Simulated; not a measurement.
**Geometry relaxation, with input and output: Al₁₇HgN₁₈ (part 1 of 3)**

Al₁₇HgN₁₈ (defect cell, 36 atoms in the cell), computed with DFT PBE, scalar-relativistic, plane waves, PAW, spin-polarised.

The structure derives from a Materials Project entry. It belongs to a series of runs on one base structure; here: Hg_Al, charge +0, atoms relaxed at the host's cell.

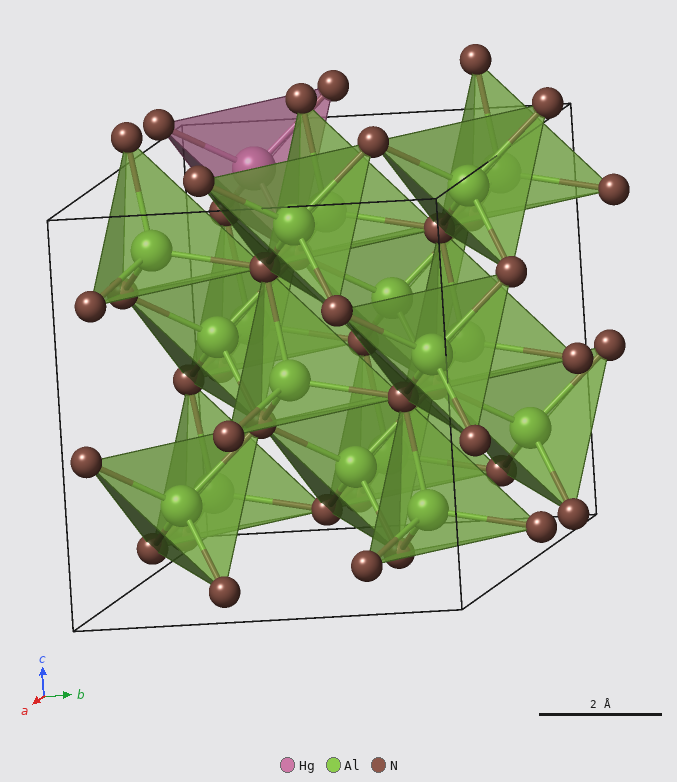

*The structure as given in the input (polyhedral view of the cell of the calculation, seen slightly off an axis; polyhedra are completed across the faces of the cell).*

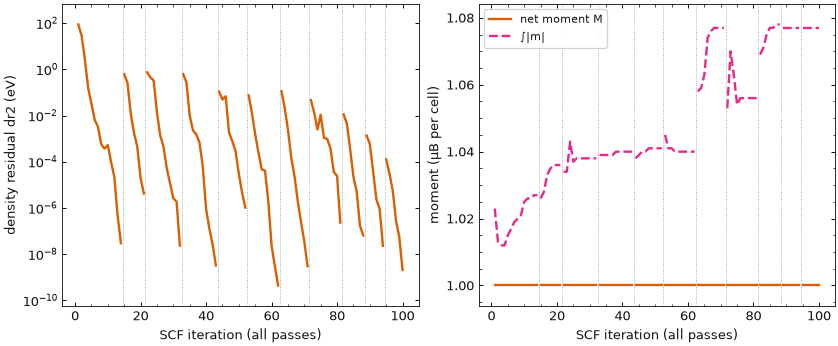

*Convergence of the self-consistent field: density residual dr2 and magnetic moment against the SCF iteration. The dotted lines part the SCF passes of the relaxation: geometry steps, rejected trials and re-solves on a re-selected basis.*

The 11 passes take 6 to 14 iterations each, 100 in all. The net moment stays at 1.0 μB per cell.

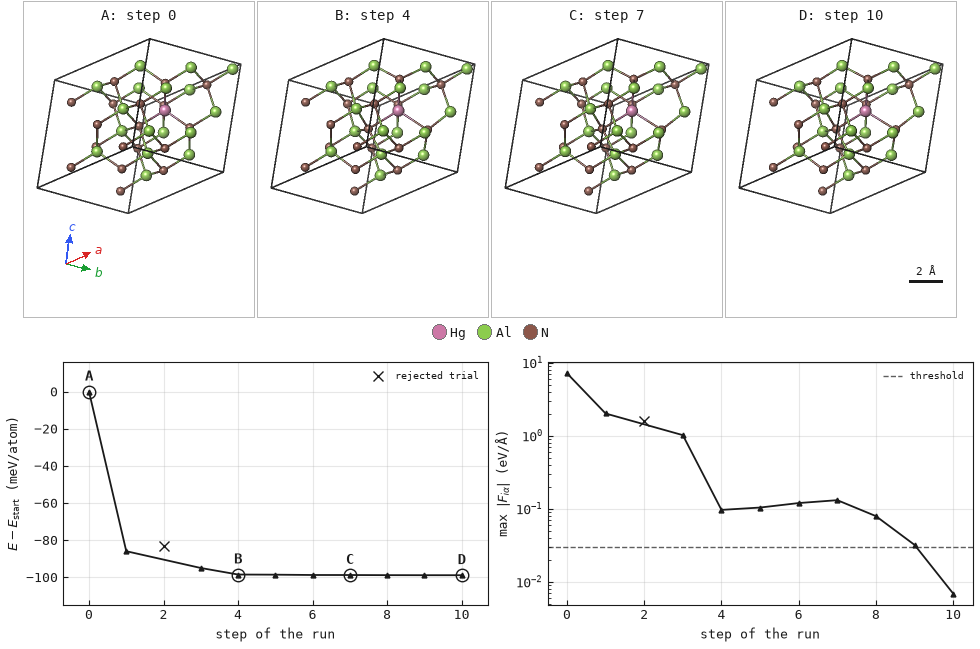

*Frames of the relaxation (ball-and-stick view of the cell of the calculation (origin shifted), seen at an oblique angle) above the curves, on which the letters mark them (the first geometry is step 0 here and step 1 in the log).*

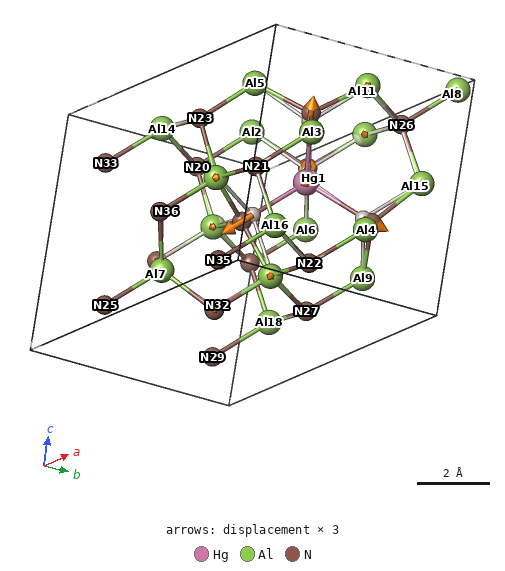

*Start (faint) and end (solid) with the displacements as orange arrows, magnified 3 times (ball-and-stick view of the cell of the calculation (origin shifted), seen at an oblique angle).*

Over 10 geometry steps the energy falls by 98.9 meV per atom. The largest force component goes from 7.1 to 0.0069 eV/Å. The line search rejected the trial step at point 2 (counted from 0) and went back. N19 moves most: 0.36 Å. Largest moves by element: N 0.36 Å, Hg 0.09 Å, Al 0.07 Å. The cell stays as it was. Distances before and after: Hg1–N28 1.902 → 2.206 Å, Hg1–N19 1.915 → 2.178 Å, Al11–N30 1.915 → 1.866 Å, Al10–N19 1.902 → 1.862 Å. Among the angles that change: Hg1–N28–Al2 110.7° → 101.2°, N19–Al12–N36 108.2° → 99.2°, Hg1–N19–Al10 108.2° → 99.3°. (Atoms are counted from 1 in the order of the input.)

These pictures come from the run below.

Input
```yaml
crystal:
  lattice:
    - [4.6953054387, -2.710835859, -5.0180193796]
    - [-4.6953054387, -2.710835859, -5.0180193796]
    - [0.0, 5.4216717179, -5.0180193796]
  atoms:
    - { symbol: Hg, position: [0.2780327949, 0.2780327949, 0.9446994615], spin: 0.2 }
    - { symbol: Al, position: [0.9446994615, 0.2780327949, 0.2780327949] }
    - { symbol: Al, position: [0.6113661282, 0.9446994615, 0.9446994615] }
    - { symbol: Al, position: [0.6113661282, 0.2780327949, 0.6113661282] }
    - { symbol: Al, position: [0.2780327949, 0.9446994615, 0.2780327949] }
    - { symbol: Al, position: [0.9446994615, 0.6113661282, 0.9446994615] }
    - { symbol: Al, position: [0.9446994615, 0.9446994615, 0.6113661282] }
    - { symbol: Al, position: [0.6113661282, 0.6113661282, 0.2780327949] }
    - { symbol: Al, position: [0.2780327949, 0.6113661282, 0.6113661282] }
    - { symbol: Al, position: [0.889143906, 0.2224772393, 0.889143906] }
    - { symbol: Al, position: [0.5558105727, 0.2224772393, 0.2224772393] }
    - { symbol: Al, position: [0.2224772393, 0.889143906, 0.889143906] }
    - { symbol: Al, position: [0.2224772393, 0.2224772393, 0.5558105727] }
    - { symbol: Al, position: [0.889143906, 0.889143906, 0.2224772393] }
    - { symbol: Al, position: [0.5558105727, 0.5558105727, 0.889143906] }
    - { symbol: Al, position: [0.5558105727, 0.889143906, 0.5558105727] }
    - { symbol: Al, position: [0.2224772393, 0.5558105727, 0.2224772393] }
    - { symbol: Al, position: [0.889143906, 0.5558105727, 0.5558105727] }
    - { symbol: "N", position: [0.150856094, 0.150856094, 0.8175227607], spin: 0.2 }
    - { symbol: "N", position: [0.8175227607, 0.150856094, 0.150856094] }
    - { symbol: "N", position: [0.4841894273, 0.8175227607, 0.8175227607] }
    - { symbol: "N", position: [0.4841894273, 0.150856094, 0.4841894273] }
    - { symbol: "N", position: [0.150856094, 0.8175227607, 0.150856094] }
    - { symbol: "N", position: [0.8175227607, 0.4841894273, 0.8175227607] }
    - { symbol: "N", position: [0.8175227607, 0.8175227607, 0.4841894273] }
    - { symbol: "N", position: [0.4841894273, 0.4841894273, 0.150856094] }
    - { symbol: "N", position: [0.150856094, 0.4841894273, 0.4841894273] }
    - { symbol: "N", position: [0.0953005385, 0.4286338718, 0.0953005385], spin: 0.2 }
    - { symbol: "N", position: [0.7619672051, 0.4286338718, 0.4286338718] }
    - { symbol: "N", position: [0.4286338718, 0.0953005385, 0.0953005385], spin: 0.2 }
    - { symbol: "N", position: [0.4286338718, 0.4286338718, 0.7619672051], spin: 0.2 }
    - { symbol: "N", position: [0.0953005385, 0.0953005385, 0.4286338718] }
    - { symbol: "N", position: [0.7619672051, 0.7619672051, 0.0953005385] }
    - { symbol: "N", position: [0.7619672051, 0.0953005385, 0.7619672051] }
    - { symbol: "N", position: [0.4286338718, 0.7619672051, 0.4286338718] }
    - { symbol: "N", position: [0.0953005385, 0.7619672051, 0.7619672051] }
  host:
    lattice:
      - [3.1302036258, 0.0, 0.0]
      - [-1.5651018129, 2.710835859, 0.0]
      - [0.0, 0.0, 5.0180193796]
    atoms:
      - { symbol: Al, position: [0.6666666667, 0.3333333333, 0.4992349487] }
      - { symbol: Al, position: [0.3333333333, 0.6666666667, 0.9992349487] }
      - { symbol: "N", position: [0.6666666667, 0.3333333333, 0.8807650513] }
      - { symbol: "N", position: [0.3333333333, 0.6666666667, 0.3807650513] }
basis:
  ecutwfc: 420
  xc_grid: 2
kpoints:
  mp_grid: { grid: [2, 2, 2], shift: [0.5, 0.5, 0.5] }
hamiltonian:
  xc: pbe
scf:
  occupations: { method: gaussian, width: 0.02 }
  lower_state_search: "off"
output:
  forces: true
  stress: false
  eigenvalues: true
  populations: true
  charged_corrections:
    defect_position: [0.27803279, 0.27803279, 0.94469946]
    epsilon: [[8.2882, 0.0, 0.0], [0.0, 8.2882, 0.0], [0.0, 0.0, 9.8362]]
magnetization:
  spin_polarized: true
relax:
  adjacent_minimum: "off"
  f_tol: 0.03
  max_steps: 40
```

Launch command:
```bash
dft run input.yaml --threads 8 --pin off --max-ram 16384MiB --backend cpu --events-out ev --progress --plain --runs-dir out
```

What the program printed
```
Engine: dft, aarch64-unknown-linux-gnu
Pseudopotentials: kind: paw
Pseudopotential: Hg, paw, valence charge 20, recommended cutoff 420 eV (normal), Hg.paw
Pseudopotential: Al, paw, valence charge 3, recommended cutoff 420 eV (normal), Al.paw
Pseudopotential: N, paw, valence charge 5, recommended cutoff 420 eV (normal), N.paw
Functional definition: PBE
  parameter kappa = 0.804
  parameter beta = 0.06672455060314922
  exchange = pbe_x(kappa = kappa, mu = beta*pi^2/3)
  correlation = pbe_c(beta = beta)
Crystal: 36 atoms, lattice volume = 383.222 Å³
Basis set: ecut = 420 eV, 7511 PW (Γ), exchange–correlation on 100×100×100 points (8 copies of the dense FFT grid, shifted against one another)
Bands: 117, of which v1, the nominal top of the filled ones, is band 81 counted from 1 (80 counted from 0)
Symmetry: 6 space group operations
Space group: R3m (ITA 160), of the structure as read, at distance tolerance 7.3e-5 Å
Magnetic group: BNS 160.65 (UNI 1295), of the structure as read, at distance tolerance 7.3e-5 Å
k-points: 2 of 8 (time reversal used)
Non-local potential: Hg, projectors of the file, l = 0: 3, l = 1: 2, l = 2: 2, l = 3: 1
Non-local potential: Al, projectors of the file, l = 0: 2, l = 1: 2, l = 2: 1
Non-local potential: N, projectors of the file, l = 0: 2, l = 1: 2, l = 2: 1
PAW form: soft (Blöchl's): semilocal exchange-correlation on the pseudo side does not see the compensation charge
PAW one-centre angular grid: Hg, 590 points (default); XC on 64 Gauss nodes
PAW one-centre angular grid: Al, 110 points (default); XC on 64 Gauss nodes
PAW one-centre angular grid: N, 110 points (default); XC on 64 Gauss nodes
Initial density: superposition of atomic densities (chi_scale 0.1, normalization cell, long waves kept (reshape's long-wave potential 0.04 eV rms))
Starting moments: Σ|m| = 1 μB on 5 of 36 sites
Initial wavefunctions: pseudopotential atomic-orbital guess
Functional: x = pbe(κ = 0.804, μ = 0.2195149727645171), c = pbe(β = 0.06672455060314922)
SCF iter   1: F=—  HF=-29926.720128 eV  |F-HF|=—  |Δ(HF+E_count)|=         —  Δρ=6.89e-2 (↑6.71e-2 ↓6.89e-2)  dr2=8.76e1  dr2_m=8.99e-2  M=1.000 μB ∫|m|=1.023 μB  β_m=0.30  ethr=3.10e-3  ⟨swp⟩=6.5  Hψ=1958  notcnv=0  defer=56
preconditioner: auto → Kerker (q_TF=auto, 2.361 Å⁻¹)  [metal: Δε(μ)=0.028 eV  Ē_g=13.884 eV  σ=0.020 eV  W_gap=0.50  n_scr=92 (ndim 8)  ℏωp=23.5 eV  f_vac=0.000  D(μ)=18.56/eV (n_scr^D=190)]
spin=Collinear: Kerker preconditioning applied to the charge; magnetization (m = ρ↑ − ρ↓) channel mixes plain (no charge-response kernel on spin).
SCF iter   2: F=—  HF=-29909.413938 eV  |F-HF|=—  |Δ(HF+E_count)|=    1.73e1  Δρ=3.78e-2 (↑3.73e-2 ↓3.78e-2)  dr2=2.85e1  dr2_m=1.49e-2  M=1.000 μB ∫|m|=1.013 μB  β_m=0.30  ethr=3.10e-3  ⟨swp⟩=2.0  Hψ=860  notcnv=0  defer=128
preconditioner: auto → Resta (q_TF=auto, 2.361 Å⁻¹)  ε∞=4.0  [insulator: Δε(μ)=0.070 eV  Ē_g=13.436 eV  σ=0.020 eV  W_gap=0.72  n_scr=92 (ndim 8)  ℏωp=23.5 eV  f_vac=0.000  D(μ)=22.98/eV (n_scr^D=220)  ε∞_Penn≈4.0]
spin=Collinear: Resta preconditioning applied to the charge; magnetization (m = ρ↑ − ρ↓) channel mixes plain (no charge-response kernel on spin).
SCF iter   3: F=—  HF=-29901.858119 eV  |F-HF|=—  |Δ(HF+E_count)|=    7.56e0  Δρ=1.76e-2 (↑1.74e-2 ↓1.76e-2)  dr2=2.69e0  dr2_m=6.67e-3  M=1.000 μB ∫|m|=1.012 μB  β_m=0.30  ethr=3.10e-3  ⟨swp⟩=3.2  Hψ=726  notcnv=0  defer=128
SCF iter   4: F=—  HF=-29901.473433 eV  |F-HF|=—  |Δ(HF+E_count)|=   3.85e-1  Δρ=4.42e-3 (↑4.12e-3 ↓4.42e-3)  dr2=1.55e-1  dr2_m=4.36e-3  M=1.000 μB ∫|m|=1.012 μB  β_m=0.30  ethr=1.67e-3  ⟨swp⟩=2.5  Hψ=568  notcnv=0  defer=122
SCF iter   5: F=—  HF=-29901.506940 eV  |F-HF|=—  |Δ(HF+E_count)|=   3.35e-2  Δρ=1.82e-3 (↑1.82e-3 ↓1.75e-3)  dr2=3.25e-2  dr2_m=2.49e-3  M=1.000 μB ∫|m|=1.015 μB  β_m=0.30  ethr=9.60e-5  ⟨swp⟩=3.5  Hψ=656  notcnv=0  defer=122
SCF iter   6: F=—  HF=-29901.517931 eV  |F-HF|=—  |Δ(HF+E_count)|=   1.10e-2  Δρ=1.15e-3 (↑9.96e-4 ↓1.15e-3)  dr2=6.54e-3  dr2_m=1.85e-3  M=1.000 μB ∫|m|=1.017 μB  β_m=0.30  ethr=2.02e-5  ⟨swp⟩=2.5  Hψ=587  notcnv=0  defer=122
SCF iter   7: F=—  HF=-29901.521266 eV  |F-HF|=—  |Δ(HF+E_count)|=   3.33e-3  Δρ=6.76e-4 (↑6.76e-4 ↓6.32e-4)  dr2=3.22e-3  dr2_m=6.98e-4  M=1.000 μB ∫|m|=1.019 μB  β_m=0.30  ethr=4.06e-6  ⟨swp⟩=2.0  Hψ=776  notcnv=0  defer=122
SCF iter   8: F=—  HF=-29901.521912 eV  |F-HF|=—  |Δ(HF+E_count)|=   6.46e-4  Δρ=4.27e-4 (↑4.27e-4 ↓3.98e-4)  dr2=5.64e-4  dr2_m=4.62e-4  M=1.000 μB ∫|m|=1.020 μB  β_m=0.30  ethr=2.00e-6  ⟨swp⟩=2.0  Hψ=564  notcnv=0  defer=122
Mixer restart at iter 8: flushing history
spin-set hold released at iteration 8 (site moments contracting): the magnetisation degrees of freedom join the quasi-Newton model from the next iteration; the mixer history was flushed
SCF iter   9: F=—  HF=-29901.522219 eV  |F-HF|=—  |Δ(HF+E_count)|=   3.07e-4  Δρ=3.63e-4 (↑3.16e-4 ↓3.63e-4)  dr2=3.71e-4  dr2_m=3.16e-4  M=1.000 μB ∫|m|=1.021 μB  β_m=0.65  ethr=3.50e-7  ⟨swp⟩=1.8  Hψ=349  notcnv=0  defer=122
SCF iter  10: F=—  HF=-29901.522790 eV  |F-HF|=—  |Δ(HF+E_count)|=   5.71e-4  Δρ=2.32e-4 (↑1.41e-4 ↓2.32e-4)  dr2=5.31e-4  dr2_m=2.28e-5  M=1.000 μB ∫|m|=1.025 μB  β_m=0.54  ethr=2.30e-7  ⟨swp⟩=2.2  Hψ=661  notcnv=0  defer=122
SCF iter  11: F=—  HF=-29901.522778 eV  |F-HF|=—  |Δ(HF+E_count)|=   1.19e-5  Δρ=1.61e-4 (↑2.63e-5 ↓1.61e-4)  dr2=9.57e-5  dr2_m=2.60e-5  M=1.000 μB ∫|m|=1.026 μB  β_m=0.66  ethr=2.30e-7  ⟨swp⟩=2.0  Hψ=646  notcnv=0  defer=122
iter 12 did not close the SCF: its close was put off for a magnetic moment that had not settled (scf_convergence_deferred on its scf_iter line)
SCF iter  12: F=-29901.522767 eV  HF=-29901.522781 eV  |F-HF|=1.45e-5  |Δ(HF+E_count)|=   3.29e-6  Δρ=6.79e-5 (↑1.69e-5 ↓6.79e-5)  dr2=2.17e-5  dr2_m=4.37e-6  M=1.000 μB ∫|m|=1.026 μB  β_m=0.68  ethr=1.40e-8  ⟨swp⟩=15.5  Hψ=3120  notcnv=0
iter 13 did not close the SCF: its close was put off for a magnetic moment that had not settled (scf_convergence_deferred on its scf_iter line)
SCF iter  13: F=-29901.522780 eV  HF=-29901.522780 eV  |F-HF|=2.42e-7  |Δ(HF+E_count)|=   9.63e-7  Δρ=8.79e-6 (↑4.88e-6 ↓8.79e-6)  dr2=4.58e-7  dr2_m=1.13e-7  M=1.000 μB ∫|m|=1.027 μB  β_m=0.73  ethr=1.35e-8  ⟨swp⟩=4.2  Hψ=1499  notcnv=0
SCF iter  14: F=-29901.522780 eV  HF=-29901.522780 eV  |F-HF|=9.66e-9  |Δ(HF+E_count)|=   2.28e-8  Δρ=1.97e-6 (↑1.63e-6 ↓1.97e-6)  dr2=2.98e-8  dr2_m=6.58e-9  M=1.000 μB ∫|m|=1.027 μB  ethr=2.84e-10  ⟨swp⟩=1.0  Hψ=1106  notcnv=0
SCF 1 converged in 14 iterations: F = -29901.522780 eV  dr2 = 2.98e-8
  greatest PAW one-centre occupation: 1.000 electrons in one spin orbital (limit 2), on the Hg atom at site 0 (counted from 0), in its partial waves of l = 0
relax step   1: F+E_penalty+E_count = -29901.52278026 eV  Δ(F+E_penalty+E_count) = +0.000e0 eV  max|allowed force component| = 7.125e0 eV/Å  Δτ_max = 0.0000 Å  (14 SCF iters, dr2 threshold 2.25e-5 eV, accepted)
Initial density: handed on by an earlier stage of this run
Starting moments: Σ|m| = 1 μB on 5 of 36 sites; this step starts from the density that it was given
Initial wavefunctions: those handed on with the density
iter 1 solved again at ethr=3.87e-4 eV; its pass at ethr=3.10e-3 eV (dr2=6.23e-1 eV) is discarded
```

The PBE relaxation behind this (36 atoms in its input) took 59 s on 8 threads of Arm Neoverse V1, with a peak memory of 1.2 GiB. The machine was shared, so the time is rough. The program was a development build.
